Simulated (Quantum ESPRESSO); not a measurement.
# Run report: WO2, single-point calculation (part 1 of 2)

- system: WO2 (P4₂/mnm, 6 atoms in the cell)
- method: Kohn-Sham DFT of a periodic cell, PBE, DFT+U, SSSP 1.3 efficiency PBE, no spin polarisation (Quantum ESPRESSO 7.5)

The structure derives from an entry of the Crystallography Open Database.

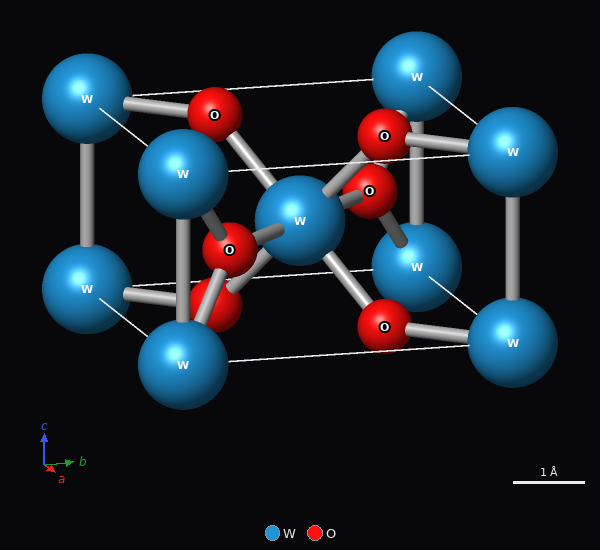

The structure as given in the input (ball-and-stick view of the cell of the calculation, seen slightly off an axis). An atom can appear more than once, as a periodic image. Near neighbours in the periodic cell (some may lie outside the picture): W has 6 O at 1.95 to 2.06 Å and 2 W at 2.77 Å; O has 3 W at 1.95 to 2.06 Å.

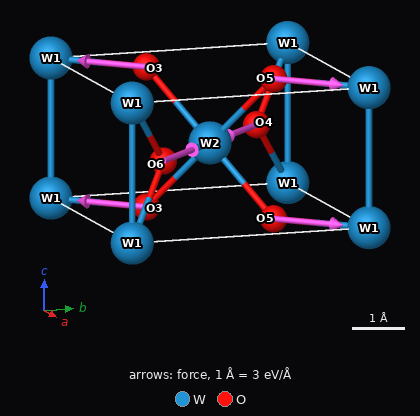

Forces on the atoms as pink arrows (ball-and-stick view of the cell of the calculation, seen slightly off an axis; atoms are numbered from 1 in the order of the input). The largest act on all 4 O atoms (4.55 eV/Å). The geometry is not a stationary point of this energy.

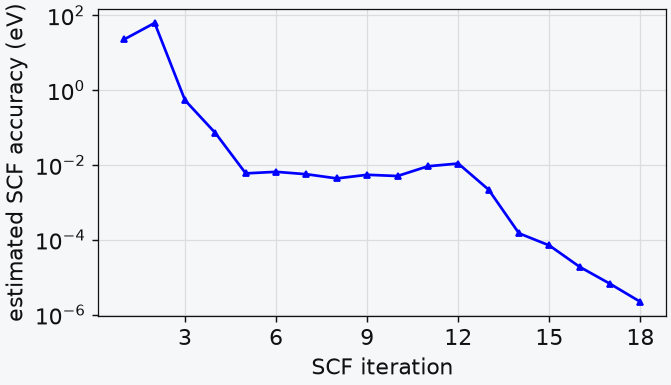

Convergence of the self-consistent field: estimated SCF accuracy against the iteration. The field takes 18 iterations in all.

These pictures come from the run below.

## Input file
```
&CONTROL
  calculation = 'scf'
  prefix = 'pwscf'
  outdir = './tmp'
  pseudo_dir = './pseudo'
  tprnfor = .true.
  tstress = .true.
  disk_io = 'nowf'
/
&SYSTEM
  ibrav = 0
  nat = 6
  ntyp = 2
  ecutwfc = 55
  ecutrho = 440
  nbnd = 39
  occupations = 'smearing'
  smearing = 'gaussian'
  degauss = 0.00367493
/
&ELECTRONS
  conv_thr = 2.4d-07
  electron_maxstep = 100
  mixing_beta = 0.7
  mixing_ndim = 20
/
ATOMIC_SPECIES
W    183.8400 W_pbe_v1.2.uspp.F.UPF
O     15.9990 O.pbe-n-kjpaw_psl.0.1.UPF
CELL_PARAMETERS angstrom
   4.8600002000    0.0000000000    0.0000000000
   0.0000000000    4.8600002000    0.0000000000
   0.0000000000    0.0000000000    2.7700001100
ATOMIC_POSITIONS crystal
W      0.0000000000    0.0000000000    0.0000000000
W      0.5000000000    0.5000000000    0.5000000000
O      0.3000000000    0.3000000000    0.0000000000
O      0.2000000000    0.8000000000    0.5000000000
O      0.7000000000    0.7000000000    0.0000000000
O      0.8000000000    0.2000000000    0.5000000000
K_POINTS automatic
4 4 7 0 0 0
HUBBARD {ortho-atomic}
U W-5d 6.0
```

Command:
```bash
OMP_NUM_THREADS=1 mpirun -n 2 pw.x -nk 2 -in pw.in > pw.out
```

## Log
```
This program is part of the open-source Quantum ESPRESSO suite
     for quantum simulation of materials; please cite
         "P. Giannozzi et al., J. Phys.:Condens. Matter 21 395502 (2009);
         "P. Giannozzi et al., J. Phys.:Condens. Matter 29 465901 (2017);
         "P. Giannozzi et al., J. Chem. Phys. 152 154105 (2020);
          URL
     in publications or presentations arising from this work. More details at

     file O.pbe-n-kjpaw_psl.0.1.UPF: wavefunction(s)  2P renormalized
     Message from routine setup:
     using ibrav=0 with symmetry is DISCOURAGED, use correct ibrav instead

     K-points division:     npool     =       2
     Subspace diagonalization in iterative solution of the eigenvalue problem:
     a serial algorithm will be used

     G-vector sticks info
     --------------------
     sticks:   dense  smooth     PW     G-vecs:    dense   smooth      PW
     Sum        2957    1481    437                68871    24281    4001

     Using Slab Decomposition

     bravais-lattice index     =            0
     lattice parameter (alat)  =       9.1841  a.u.
     unit-cell volume          =     441.5186 (a.u.)^3
     number of atoms/cell      =            6
     number of atomic types    =            2
     number of electrons       =        52.00
     number of Kohn-Sham states=           39
     kinetic-energy cutoff     =      55.0000  Ry
     charge density cutoff     =     440.0000  Ry
     scf convergence threshold =      2.4E-07
     mixing beta               =       0.7000
     number of iterations used =           20  plain     mixing
     Exchange-correlation= SLA  PW   PBX  PBC
                           (   1   4   3   4   0   0   0)
     Hubbard projectors: ortho-atomic
     Hubbard parameters of DFT+U (Dudarev formulation) in eV:
     U(W-5d) =  6.0000

     Internal variables: lda_plus_u =T, lda_plus_u_kind = 0

     Internal variables: orbital_resolved =F, hub_pot_fix =F, apply_U = F

     celldm(1)=   9.184069  celldm(2)=   0.000000  celldm(3)=   0.000000
     celldm(4)=   0.000000  celldm(5)=   0.000000  celldm(6)=   0.000000

     crystal axes: (cart. coord. in units of alat)
               a(1) = (   1.000000   0.000000   0.000000 )
               a(2) = (   0.000000   1.000000   0.000000 )
               a(3) = (   0.000000   0.000000   0.569959 )

     reciprocal axes: (cart. coord. in units 2 pi/alat)
               b(1) = (  1.000000  0.000000  0.000000 )
               b(2) = (  0.000000  1.000000  0.000000 )
               b(3) = (  0.000000  0.000000  1.754513 )

     PseudoPot. # 1 for W  read from file:
     W_pbe_v1.2.uspp.F.UPF
     Pseudo is Ultrasoft + core correction, Zval = 14.0
     Generated by new atomic code, or converted to UPF format
     Using radial grid of  923 points,  8 beta functions with:
                l(1) =   0
                l(2) =   0
                l(3) =   0
                l(4) =   1
                l(5) =   1
                l(6) =   2
                l(7) =   2
                l(8) =   3
     Q(r) pseudized with  6 coefficients,  rinner =    1.350   1.350   1.350
                                                       1.350   1.350   1.350
                                                       1.350

     PseudoPot. # 2 for O  read from file:
     O.pbe-n-kjpaw_psl.0.1.UPF
     Pseudo is Projector augmented-wave + core cor, Zval =  6.0
     Generated using "atomic" code by A. Dal Corso  v.5.0.99 svn rev. 10869
     Shape of augmentation charge: BESSEL
     Using radial grid of 1095 points,  4 beta functions with:
                l(1) =   0
                l(2) =   0
                l(3) =   1
                l(4) =   1
     Q(r) pseudized with 0 coefficients

     atomic species   valence    mass     pseudopotential
     W                14.00   183.84000     W ( 1.00)
     O                 6.00    15.99900     O ( 1.00)

     16 Sym. Ops., with inversion, found ( 8 have fractional translation)

   Cartesian axes

     site n.     atom                  positions (alat units)
         1        W      tau(   1) = (   0.0000000   0.0000000   0.0000000  )
         2        W      tau(   2) = (   0.5000000   0.5000000   0.2849794  )
         3        O      tau(   3) = (   0.3000000   0.3000000   0.0000000  )
         4        O      tau(   4) = (   0.2000000   0.8000000   0.2849794  )
         5        O      tau(   5) = (   0.7000000   0.7000000   0.0000000  )
         6        O      tau(   6) = (   0.8000000   0.2000000   0.2849794  )

     number of k points=    24  Gaussian smearing, width (Ry)=  0.0037
                       cart. coord. in units 2pi/alat
        k(    1) = (   0.0000000   0.0000000   0.0000000), wk =   0.0178571
        k(    2) = (   0.0000000   0.0000000   0.2506447), wk =   0.0357143
        k(    3) = (   0.0000000   0.0000000   0.5012893), wk =   0.0357143
        k(    4) = (   0.0000000   0.0000000   0.7519340), wk =   0.0357143
        k(    5) = (   0.0000000   0.2500000   0.0000000), wk =   0.0714286
        k(    6) = (   0.0000000   0.2500000   0.2506447), wk =   0.1428571
        k(    7) = (   0.0000000   0.2500000   0.5012893), wk =   0.1428571
        k(    8) = (   0.0000000   0.2500000   0.7519340), wk =   0.1428571
        k(    9) = (   0.0000000  -0.5000000   0.0000000), wk =   0.0357143
        k(   10) = (   0.0000000  -0.5000000   0.2506447), wk =   0.0714286
        k(   11) = (   0.0000000  -0.5000000   0.5012893), wk =   0.0714286
        k(   12) = (   0.0000000  -0.5000000   0.7519340), wk =   0.0714286
        k(   13) = (   0.2500000   0.2500000   0.0000000), wk =   0.0714286
        k(   14) = (   0.2500000   0.2500000   0.2506447), wk =   0.1428571
        k(   15) = (   0.2500000   0.2500000   0.5012893), wk =   0.1428571
        k(   16) = (   0.2500000   0.2500000   0.7519340), wk =   0.1428571
        k(   17) = (   0.2500000  -0.5000000   0.0000000), wk =   0.0714286
        k(   18) = (   0.2500000  -0.5000000   0.2506447), wk =   0.1428571
        k(   19) = (   0.2500000  -0.5000000   0.5012893), wk =   0.1428571
        k(   20) = (   0.2500000  -0.5000000   0.7519340), wk =   0.1428571
        k(   21) = (  -0.5000000  -0.5000000   0.0000000), wk =   0.0178571
        k(   22) = (  -0.5000000  -0.5000000   0.2506447), wk =   0.0357143
        k(   23) = (  -0.5000000  -0.5000000   0.5012893), wk =   0.0357143
        k(   24) = (  -0.5000000  -0.5000000   0.7519340), wk =   0.0357143

     Dense  grid:    68871 G-vectors     FFT dimensions: (  64,  64,  36)

     Smooth grid:    24281 G-vectors     FFT dimensions: (  48,  48,  30)

     Initial potential from superposition of free atoms

     starting charge      51.7993, renormalised to      52.0000

     negative rho (up, down):  1.306E-01 0.000E+00

     STARTING HUBBARD OCCUPATIONS:

     =================== HUBBARD OCCUPATIONS ===================
     ------------------------ ATOM    1 ------------------------
     Tr[ns(  1)] =   3.90000
     eigenvalues:
       0.390  0.390  0.390  0.390  0.390
     eigenvectors (columns):
       1.000  0.000  0.000  0.000  0.000
       0.000  1.000  0.000  0.000  0.000
       0.000  0.000  1.000  0.000  0.000
       0.000  0.000  0.000  1.000  0.000
       0.000  0.000  0.000  0.000  1.000
     occupation matrix ns (before diag.):
       0.390  0.000  0.000  0.000  0.000
       0.000  0.390  0.000  0.000  0.000
       0.000  0.000  0.390  0.000  0.000
       0.000  0.000  0.000  0.390  0.000
       0.000  0.000  0.000  0.000  0.390
     ------------------------ ATOM    2 ------------------------
     Tr[ns(  2)] =   3.90000
     eigenvalues:
       0.390  0.390  0.390  0.390  0.390
     eigenvectors (columns):
       1.000  0.000  0.000  0.000  0.000
       0.000  1.000  0.000  0.000  0.000
       0.000  0.000  1.000  0.000  0.000
       0.000  0.000  0.000  1.000  0.000
       0.000  0.000  0.000  0.000  1.000
     occupation matrix ns (before diag.):
       0.390  0.000  0.000  0.000  0.000
       0.000  0.390  0.000  0.000  0.000
       0.000  0.000  0.390  0.000  0.000
       0.000  0.000  0.000  0.390  0.000
       0.000  0.000  0.000  0.000  0.390

     Number of occupied Hubbard levels =    7.8000

     Atomic wfc used for Hubbard projectors are orthogonalized

     Starting wfcs are   42 randomized atomic wfcs
     Checking if some PAW data can be deallocated...

     Self-consistent Calculation

     iteration #  1     ecut=    55.00 Ry     beta= 0.70
     Davidson diagonalization with overlap
     ethr =  1.00E-02,  avg # of iterations =  4.8

     =================== HUBBARD OCCUPATIONS ===================
     ------------------------ ATOM    1 ------------------------
     Tr[ns(  1)] =   3.39680
     eigenvalues:
       0.242  0.258  0.272  0.449  0.477
     eigenvectors (columns):
      -0.494 -0.000 -0.000  0.000  0.870
       0.000 -0.707  0.000 -0.707  0.000
      -0.000  0.707  0.000 -0.707  0.000
       0.000 -0.000 -1.000 -0.000 -0.000
       0.870  0.000  0.000 -0.000  0.494
     occupation matrix ns (before diag.):
       0.420 -0.000 -0.000 -0.000  0.101
      -0.000  0.353  0.095  0.000  0.000
      -0.000  0.095  0.353  0.000  0.000
      -0.000  0.000  0.000  0.272 -0.000
       0.101  0.000  0.000 -0.000  0.300
     ------------------------ ATOM    2 ------------------------
     Tr[ns(  2)] =   3.39680
     eigenvalues:
       0.242  0.258  0.272  0.449  0.477
     eigenvectors (columns):
       0.494 -0.000  0.000  0.000 -0.870
      -0.000 -0.707 -0.000 -0.707 -0.000
      -0.000 -0.707 -0.000  0.707  0.000
       0.000  0.000 -1.000  0.000 -0.000
       0.870 -0.000  0.000 -0.000  0.494
     occupation matrix ns (before diag.):
       0.420 -0.000 -0.000  0.000 -0.101
      -0.000  0.353 -0.095  0.000  0.000
      -0.000 -0.095  0.353  0.000  0.000
       0.000  0.000  0.000  0.272 -0.000
      -0.101  0.000  0.000 -0.000  0.300

     Number of occupied Hubbard levels =    6.7936

     negative rho (up, down):  1.344E-01 0.000E+00

     total energy              =    -483.17413305 Ry
     estimated scf accuracy    <       1.69332107 Ry

     iteration #  2     ecut=    55.00 Ry     beta= 0.70
     Davidson diagonalization with overlap
     ethr =  3.26E-03,  avg # of iterations =  2.2

     negative rho (up, down):  1.383E-01 0.000E+00

     total energy              =    -483.22604941 Ry
     estimated scf accuracy    <       4.59438555 Ry

     iteration #  3     ecut=    55.00 Ry     beta= 0.70
     Davidson diagonalization with overlap
     ethr =  3.26E-03,  avg # of iterations =  2.0

     negative rho (up, down):  1.383E-01 0.000E+00

     total energy              =    -484.05747180 Ry
     estimated scf accuracy    <       0.03953433 Ry

     iteration #  4     ecut=    55.00 Ry     beta= 0.70
     Davidson diagonalization with overlap
     ethr =  7.60E-05,  avg # of iterations =  4.6

     negative rho (up, down):  1.390E-01 0.000E+00

     total energy              =    -484.06215239 Ry
     estimated scf accuracy    <       0.00527233 Ry

     iteration #  5     ecut=    55.00 Ry     beta= 0.70
     Davidson diagonalization with overlap
     ethr =  1.01E-05,  avg # of iterations =  4.0

     negative rho (up, down):  1.394E-01 0.000E+00

     total energy              =    -484.06350635 Ry
     estimated scf accuracy    <       0.00044405 Ry

     iteration #  6     ecut=    55.00 Ry     beta= 0.70
     Davidson diagonalization with overlap
     ethr =  8.54E-07,  avg # of iterations =  2.8

     negative rho (up, down):  1.394E-01 0.000E+00

     total energy              =    -484.06374299 Ry
     estimated scf accuracy    <       0.00048298 Ry

     iteration #  7     ecut=    55.00 Ry     beta= 0.70
     Davidson diagonalization with overlap
     ethr =  8.54E-07,  avg # of iterations =  1.0

     negative rho (up, down):  1.395E-01 0.000E+00

     total energy              =    -484.06358402 Ry
     estimated scf accuracy    <       0.00041756 Ry

     iteration #  8     ecut=    55.00 Ry     beta= 0.70
     Davidson diagonalization with overlap
     ethr =  8.03E-07,  avg # of iterations =  1.0

     negative rho (up, down):  1.395E-01 0.000E+00

     total energy              =    -484.06372329 Ry
     estimated scf accuracy    <       0.00032108 Ry

     iteration #  9     ecut=    55.00 Ry     beta= 0.70
     Davidson diagonalization with overlap
     ethr =  6.17E-07,  avg # of iterations =  1.0

     negative rho (up, down):  1.395E-01 0.000E+00

     total energy              =    -484.06359760 Ry
     estimated scf accuracy    <       0.00040365 Ry

     iteration # 10     ecut=    55.00 Ry     beta= 0.70
     Davidson diagonalization with overlap
     ethr =  6.17E-07,  avg # of iterations =  1.0

     negative rho (up, down):  1.395E-01 0.000E+00

     total energy              =    -484.06263752 Ry
     estimated scf accuracy    <       0.00037389 Ry

     iteration # 11     ecut=    55.00 Ry     beta= 0.70
     Davidson diagonalization with overlap
     ethr =  6.17E-07,  avg # of iterations =  2.0

     negative rho (up, down):  1.393E-01 0.000E+00

     total energy              =    -484.05601639 Ry
     estimated scf accuracy    <       0.00068648 Ry

     iteration # 12     ecut=    55.00 Ry     beta= 0.70
     Davidson diagonalization with overlap
     ethr =  6.17E-07,  avg # of iterations =  2.7

     negative rho (up, down):  1.394E-01 0.000E+00

     total energy              =    -484.06342498 Ry
     estimated scf accuracy    <       0.00084101 Ry

     iteration # 13     ecut=    55.00 Ry     beta= 0.70
     Davidson diagonalization with overlap
     ethr =  6.17E-07,  avg # of iterations =  1.3

     negative rho (up, down):  1.394E-01 0.000E+00
```

The PBE+U single point behind this (6 atoms in its input) needed 55 s of wall time on 2 MPI ranks of Arm Neoverse V2. The host was shared with other jobs.
